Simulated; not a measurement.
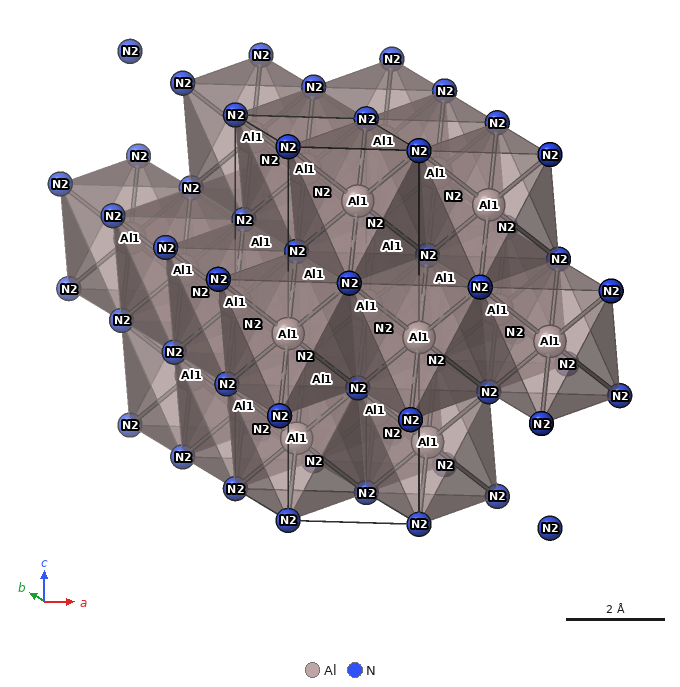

The input geometry of run A (polyhedral view of the cell 3 times as large as that of the calculation, set on its symmetry axes, repeated 2 × 3 × 1, seen slightly off an axis; polyhedra are completed across the faces of the cell; atoms are numbered from 1 in the order of the input). An atom can appear more than once, as a periodic image.

## AlN: a failed or faulty run and its cure

System: AlN (R-3m, 2 atoms in the cell).
Method of run A: DFT, PBE, plane waves, PAW.

The structure derives from a Materials Project entry. Text and figures count atoms from 1; the logs count them from 0 in places.

### The input, run A
```yaml
crystal:
  lattice:
    - [0.2552739653, 2.1698287047, 2.1698287047]
    - [2.1698287047, 0.2552739653, 2.1698287047]
    - [2.1698287047, 2.1698287047, 0.2552739653]
  atoms:
    - { symbol: Al, position: [0.5, 0.5, 0.5] }
    - { symbol: "N", position: [0.0, 0.0, 0.0] }
basis:
  ecutwfc: 420
kpoints:
  mp_grid: { grid: [10, 10, 10] }
hamiltonian:
  xc: pbe
scf:
  occupations: { method: gaussian, width: 0.05 }
  max_iter: 75
output:
  forces: true
  eigenvalues: true
  stress: true
magnetization:
  spin_polarized: 2.5
```

Launched with:
```bash
dft run input.yaml --threads 1 --pin off --max-ram 1228MiB --backend cpu --events-out ev --progress --plain --runs-dir out
```

Hardware: 1 thread of Intel Xeon (Granite Rapids), 144 GiB of memory available, shared host.

### Output (run A)
```
Error: YAML parse error: error: line 23 column 19: invalid boolean (strict mode expects true/false)
  --> <input>:23:19
   |
21 |   stress: true
22 | magnetization:
23 |   spin_polarized: 2.5
   |                   ^ invalid boolean (strict mode expects true/false)
```

**Diagnose this run and give a change of the input that cures it.**

A setting was made wrong on purpose: a value of the wrong type (`magnetization.spin_polarized`). The program refused the input: “YAML parse error: error: line 23 column 19: invalid boolean (strict mode expects true/false) --> <input>:23:19 | 21 | stress: true 22 | magnetization: 23 | spin_polarized: 2.5 | ^ invalid boolean (strict mode expects true/false)”

A run of the same system that converges differs from this input as follows (lines with − go, lines with + come):
```diff
-  max_iter: 75
-magnetization:
-  spin_polarized: 2.5
```

### Output, shortened to warnings, some set-up lines, iterations and results (run B)
```
Basis set: ecut = 420 eV, 327 PW (Γ), exchange–correlation on 48×48×48 points (8 copies of the dense FFT grid, shifted against one another)
Symmetry: 12 space group operations
k-points: 116 of 1000
Initial density: superposition of atomic densities (neutral atoms: chi_scale 0, normalization atom), corrected by the library's trained network
[...]
SCF iter   1: F=—  HF=-923.120187 eV  |F-HF|=—  |Δ(HF+E_count)|=         —  Δρ=2.84e-3  dr2=3.49e-4  ethr=1.77e-3  ⟨swp⟩=4.6  Hψ=6409  notcnv=0
SCF iter   2: F=—  HF=-923.120201 eV  |F-HF|=—  |Δ(HF+E_count)|=   1.44e-5  Δρ=1.32e-3  dr2=6.68e-5  ethr=4.36e-6  ⟨swp⟩=2.3  Hψ=2214  notcnv=0
SCF iter   3: F=—  HF=-923.120246 eV  |F-HF|=—  |Δ(HF+E_count)|=   4.49e-5  Δρ=4.14e-4  dr2=2.52e-5  ethr=8.35e-7  ⟨swp⟩=2.1  Hψ=1353  notcnv=0
SCF iter   4: F=—  HF=-923.120239 eV  |F-HF|=—  |Δ(HF+E_count)|=   7.05e-6  Δρ=6.17e-5  dr2=3.39e-7  ethr=3.15e-7  ⟨swp⟩=2.4  Hψ=1319  notcnv=0
SCF iter   5: F=-923.120239 eV  HF=-923.120239 eV  |F-HF|=4.98e-8  |Δ(HF+E_count)|=   1.66e-7  Δρ=2.04e-5  dr2=7.00e-8  ethr=4.24e-9  ⟨swp⟩=2.1  Hψ=1338  notcnv=0
SCF iter   6: F=-923.120239 eV  HF=-923.120239 eV  |F-HF|=4.15e-9  |Δ(HF+E_count)|=   2.16e-8  Δρ=6.46e-6  dr2=6.67e-9  ethr=8.75e-10  ⟨swp⟩=2.4  Hψ=3510  notcnv=0
SCF 1 converged in 6 iterations: F = -923.120239 eV  dr2 = 6.67e-9
SCF converged after 6 iterations
Free energy (F): -923.120239 eV
Harris-Foulkes:  -923.120239 eV  (|F-HF|=4.15e-9)
Internal energy: -923.120239 eV  (E = F + TS)
E sigma→0 (E₀):  -923.120239 eV
Fermi energy:    13.021851 eV
--- Per-component energies (eV) ---
  E_band       = 38.837167
  E_kinetic    = 161.943072
  E_local      = -170.071565  (includes V_loc(G=0)·N_el)
  E_nonlocal   = 54.264721
  E_hartree    = 62.450131
  E_xc         = -102.792645
  E_vxc        = -109.394169  (∫ρ·V_xc dr)
  E_paw        = -594.681055  (= ΣΔE_a)
  E_vpaw       = -22.806141  (= ΣTr[D̂ρ^β])
  E_aug_tail   = 0.000095  (compensation charges beyond the density's cutoff)
  E_ewald      = -334.232993
  E_smearing   = -0.000000  (= −TS)
  E_closure    = 0.000000  (closes the sum)
  Σ components = -923.120239   (vs F -923.120239, Δ=0.00e0)
--- Forces (eV/Å), atoms counted from 1 ---
  atom   1  Al     0.00000000     0.00000000     0.00000000
  atom   2  N     -0.00000000     0.00000000     0.00000000
  max |Σ_I F_I| component: 3.94e-31 eV/Å
--- Stress (GPa, compression-positive) ---
        3.738219     -43.414720     -43.414720
      -43.414720       3.738219     -43.414720
      -43.414720     -43.414720       3.738219
  P = ⅓ Tr σ = 3.7382 GPa (37.382 kbar)
```

### The two runs side by side

```tsv
quantity	run A	run B
outcome	refused	converged
free energy per atom (eV)	–	−461.5601
gap on the mesh (eV)	–	1.83
pressure (GPa)	–	3.74
volume per atom (Å³)	–	8.42
largest force (eV/Å)	–	0.000
SCF iterations	–	6
irreducible k-points	–	116
plane waves at Γ	–	327
```
